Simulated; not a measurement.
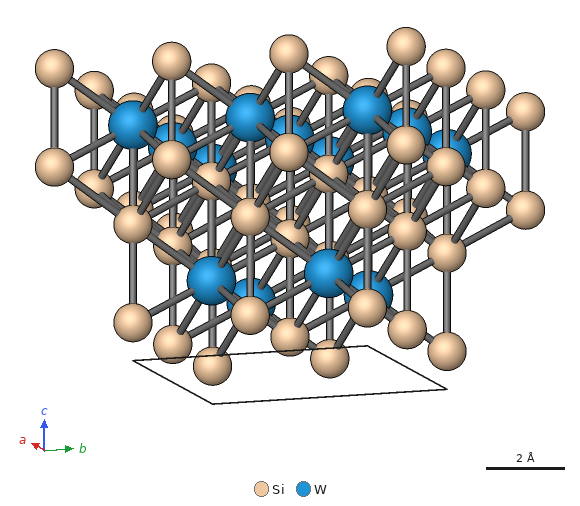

Starting structure of a slab of composition Si₂W (cut from the I4/mmm phase). Style: ball-and-stick. Shown: the 2 × 2 repeat of the cell, outlined in the plane, without the vacuum, from a free direction.

Case: clean slab, lower half held. The slab is the (0 0 1) face of Si2W. 3 atoms are held fixed.

The calculation used DFT PBEsol, scalar-relativistic, plane waves, PAW.

Input
```yaml
crystal:
  lattice:
    - [3.2024995631, 0.0, 0.0]
    - [0.0, 3.2024995631, 0.0]
    - [0.0, 0.0, 23.494890223]
  atoms:
    - { symbol: Si, position: [0.0, 0.0, 0.3617807923] }
    - { symbol: W, position: [0.5, 0.5, 0.4168358263] }
    - { symbol: Si, position: [0.0, 0.0, 0.4718908603] }
    - { symbol: Si, position: [0.5, 0.5, 0.5281091397] }
    - { symbol: W, position: [0.0, 0.0, 0.5831641737] }
    - { symbol: Si, position: [0.5, 0.5, 0.6382192077] }
basis:
  ecutwfc: 420
kpoints:
  mp_grid: { grid: [9, 9, 1] }
hamiltonian:
  xc: pbesol
scf:
  occupations: { method: gaussian, width: 0.1 }
output:
  forces: true
  eigenvalues: true
  write_density: true
  write_potential: true
  elf: true
  volumetric_format: npy
relax:
  adjacent_minimum: "off"
  f_tol: 0.03
  max_steps: 70
  constraints: [{ sites: [0, 1, 2] }]
efield:
  axis: 3
  dipole_correction: true
  ramp_width: 0.04
```

Run as
```bash
dft run input.yaml --threads 1 --pin off --max-ram 2560MiB --backend cpu --events-out ev --progress --plain --runs-dir out
```

What does the optimiser find from here?

The energy falls by 26.2 meV per cell of the calculation in 3 geometry steps. The largest force component left free by the constraints goes from 0.36 to 0.0041 eV/Å. The atom that moves furthest is Si6 (0.10 Å along the normal (−c)). Largest moves by element: Si 0.10 Å, W 0.07 Å. The cell doesn't change. Some distances before and after: Si3–W5 2.614 → 2.549 Å, W2–Si4 2.614 → 2.557 Å, Si4–Si6 2.587 → 2.543 Å, Si3–Si4 2.622 → 2.593 Å.

Step by step:

```json
{"step": "0", "E − E(0), meV/atom": "0.00", "largest force component, eV/Å": "0.3573"}
{"step": "1", "E − E(0), meV/atom": "-3.92", "largest force component, eV/Å": "0.2525"}
{"step": "2", "E − E(0), meV/atom": "-4.31", "largest force component, eV/Å": "0.0724"}
{"step": "3", "E − E(0), meV/atom": "-4.37", "largest force component, eV/Å": "0.0041"}
```

The end point in the same view:

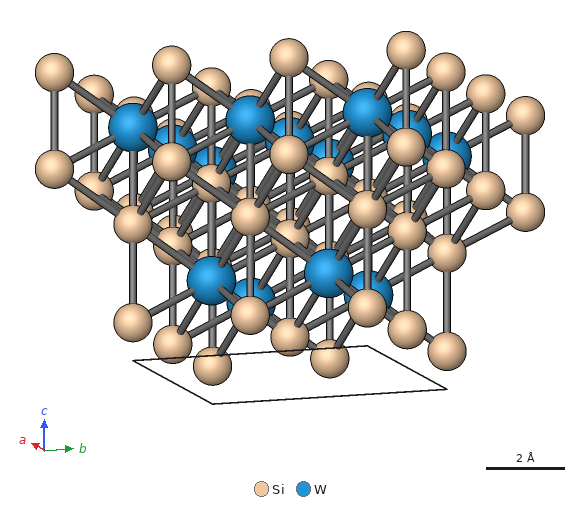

A run of the PBEsol relaxation behind this (6 atoms in its input) took 24 s of wall time on one thread of Intel Xeon 6975P-C (Granite Rapids), with a peak memory of 0.5 GiB. The host was shared, so the time is rough. The program was a development build.
